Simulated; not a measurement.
# Nudged elastic band of CuSn$_{4}$O$_{8}$ (part 3 of 3)

Continued. System: CuSn$_{4}$O$_{8}$ (defect cell, 13 atoms in the cell). Method: DFT PBE, scalar-relativistic, plane waves, PAW, no spin polarisation; cutoff 420 eV, 3×3×3 k-mesh, Gaussian smearing of 0.02 eV. The structure derives from a Materials Project entry. It belongs to a series of runs on one base structure; here: climbing-image band for the jump of Cu by 1.62 A.

Geometry of the input (Å; fractional positions):
```
0.0000  4.8272  -3.2382
0.0000  -4.8272  -3.2382
-4.8272  0.0000  3.2382
Sn 0.2561  0.7693  0.5347
Sn 0.7318  0.2241  0.4653
Sn -0.0192  0.0182  -0.0104
Sn 0.5259  0.4940  0.0104
O  0.5482  0.7559  0.8277
O  0.0625  0.2389  0.7770
O  0.9592  0.7882  0.2229
O  0.4255  0.2233  0.1723
O  0.5267  0.2018  0.7049
O  -0.0382  0.6875  0.6737
O  0.5110  0.7908  0.3263
O  -0.0059  0.3245  0.2950
Cu 0.1235  0.6262  -0.0000
```

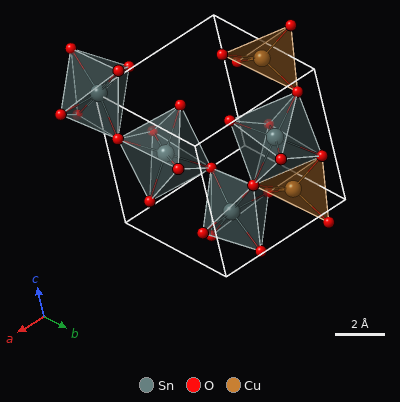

*The input geometry (polyhedral view of the cell of the calculation, seen at an oblique angle; polyhedra are completed across the faces of the cell).*

**The last band as extended XYZ, continued**
```
13
Lattice="0.0000 4.8272 -3.2382 0.0000 -4.8272 -3.2382 -4.8272 0.0000 3.2382" Properties=species:S:1:pos:R:3:forces:R:3 image=4 energy=-35257.78030
Sn   -2.2460   -2.3499   -1.6495    0.0009   0.0025   0.0046
Sn   -2.5811    2.3764   -1.6494   -0.0036  -0.0045   0.0034
Sn    0.0503   -0.1540    0.0305    0.0039  -0.0017  -0.0038
Sn   -0.0503    0.1802   -3.2077   -0.0019   0.0042  -0.0033
O    -3.7510   -0.8255   -1.5400    0.0002  -0.0077   0.0011
O    -3.9953   -0.9761    1.5428    0.0077  -0.0060  -0.0059
O    -0.8318    1.0025   -4.9334   -0.0075   0.0053  -0.0072
O    -1.0763    0.8516   -1.5404   -0.0012   0.0092   0.0042
O    -3.4031    1.5950    0.0766   -0.0034  -0.0081   0.0038
O    -3.2521   -3.4765   -0.0791   -0.0098   0.0005  -0.0011
O    -1.5750   -1.3242   -3.3171    0.0094  -0.0009  -0.0025
O    -1.4245   -1.5681    0.0765    0.0053   0.0078   0.0052
Cu   -0.0001   -2.4006   -4.0487    0.0000  -0.0006   0.0016
```

**Results in brief**

| quantity | value |
| --- | --- |
| outcome | converged |
| barrier, forward | 0.194 eV |
| barrier, backward | 0.194 eV |
| electrons treated | 123 |
| wall time | 26 s (CPU time 80 s) |
| peak memory | 1.2 GiB |

**Remarks**

The run has no spin polarisation, so a magnetic state may lie lower. The order of the saddle point was not checked.

Hardware: 4 threads of AMD EPYC 9R45 (Zen 5). The host was shared, and the program was a development build.
